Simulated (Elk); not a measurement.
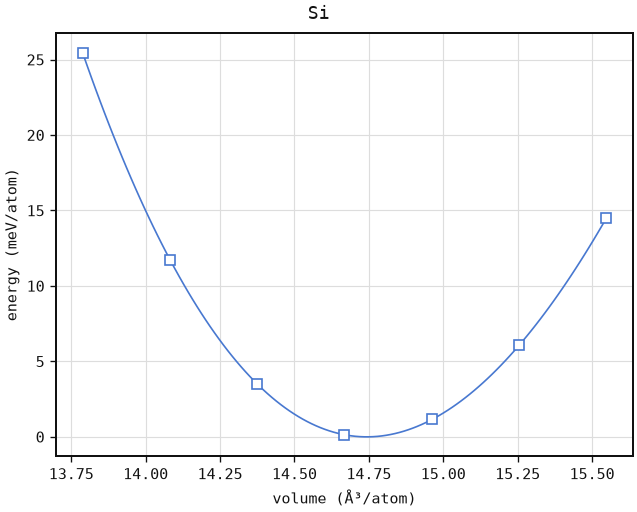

Plotted: energy against volume for Si, space group P6/mmm (No. 191).

Cell as given: a = 2.621 Å, b = 2.621 Å, c = 2.466 Å, α = 90.00°, β = 90.00°, γ = 120.00°; 1 atom.

How it was computed, with Elk 11.2.3 (patched build): all-electron LAPW DFT, no spin polarisation; energies at scaled volumes of the given cell, shape and fractions fixed, counted from the fit's minimum, third-order Birch-Murnaghan fit. Level: PBEsol.

| setting | value |
| --- | --- |
| k mesh | 12×12×11 |
| occupations | Fermi–Dirac |
| smearing width | 0.05 eV |
| potentials | APW+lo converged |
| program settings | rgkmax 10 |

The numbers behind the figure:

| volume (Å³/atom) | energy (meV/atom) |
| --- | --- |
| 13.79 | 25.45 |
| 14.08 | 11.75 |
| 14.37 | 3.50 |
| 14.67 | 0.13 |
| 14.96 | 1.15 |
| 15.25 | 6.08 |
| 15.55 | 14.51 |

Limits of the calculation: the atomic fractions, and in a volume scan the shape, are frozen while scaling, which makes layered, chain and framework solids too stiff.

Run time: the PBEsol single point behind this took 58 s (wall time) on 4 threads of Intel Xeon 6975P-C (Granite Rapids). Launch command: `OMP_NUM_THREADS=4 elk`. The host was shared, so the time is rough.
